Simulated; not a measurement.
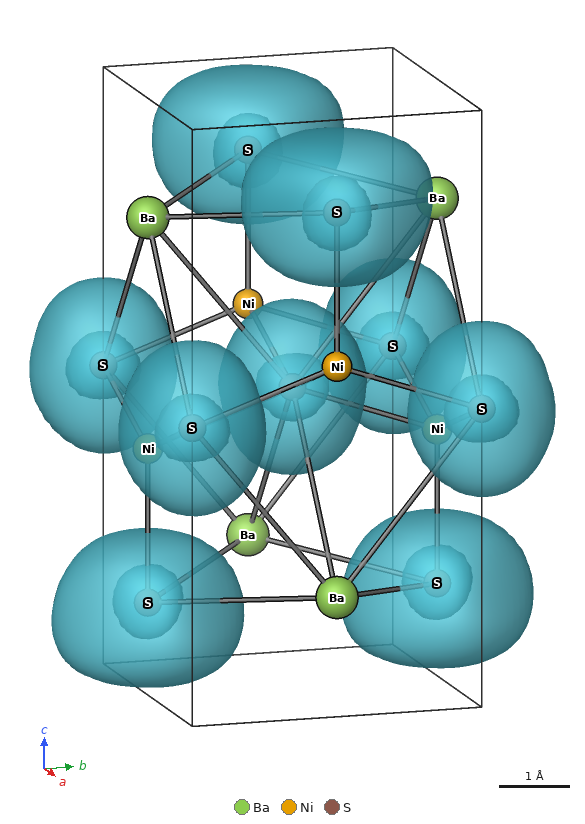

BaNiS2. Isosurface of the electron localisation function at 0.65 (cyan), seen slightly off an axis. Core shells and regions of very low density are left out. Sticks mark near contacts.

Space group P4/nmm; the program warned that a starting moment wasn't kept; spin-polarised, but the moments vanished.

The calculation used DFT PBEsol, scalar-relativistic, plane waves, PAW.

```cif
data_structure
_symmetry_space_group_name_H-M 'P 1'
_symmetry_Int_Tables_number 1
_cell_length_a 4.3375
_cell_length_b 4.3375
_cell_length_c 8.7624
_cell_angle_alpha 90.000
_cell_angle_beta 90.000
_cell_angle_gamma 90.000
_cell_volume 164.86
loop_
_atom_site_label
_atom_site_type_symbol
_atom_site_fract_x
_atom_site_fract_y
_atom_site_fract_z
_atom_site_occupancy
Ba1 Ba 0.50000 0.00000 0.80014 1
Ba2 Ba 0.00000 0.50000 0.19986 1
Ni1 Ni 0.50000 0.00000 0.41310 1
Ni2 Ni 0.00000 0.50000 0.58690 1
S1 S 0.00000 0.00000 0.50000 1
S2 S 0.50000 0.50000 0.50000 1
S3 S 0.50000 0.00000 0.15498 1
S4 S 0.00000 0.50000 0.84502 1
```

**Where are the electrons localised?**

The ELF exceeds this value in four regions wrapped around S (the valence shell of each), counted in one cell of 8 atoms. Regions shared between cells count once.

Values along some short contacts:
Ni–S (2.26 Å): the ELF peaks at about 0.80 in the valence shell of S, 0.8 Å from its nucleus, and is about 0.45 at the midpoint. Ba–S (3.09 Å): the ELF peaks at about 0.85 in the valence shell of S, 0.9 Å from its nucleus, and drops to about 0.15 between the two atoms (no localised pair shows between them).

**Does the calculation give a band gap?**

It has no gap at the Fermi level in this calculation; for some compounds with open d or f shells that is a failure of the functional, or of the magnetic order tried, and not a property.

Run time: a run of the PBEsol cell relaxation behind this (8 atoms in its input) needed 7 min on 2 threads of AMD EPYC 7R43 (Zen 3), with a peak memory of 0.92 GiB. Launch command: `dft run input.yaml --threads 2 --pin off --max-ram 5120MiB --backend cpu --events-out ev --progress --plain --runs-dir out`. The host was shared, and the program was a development build.
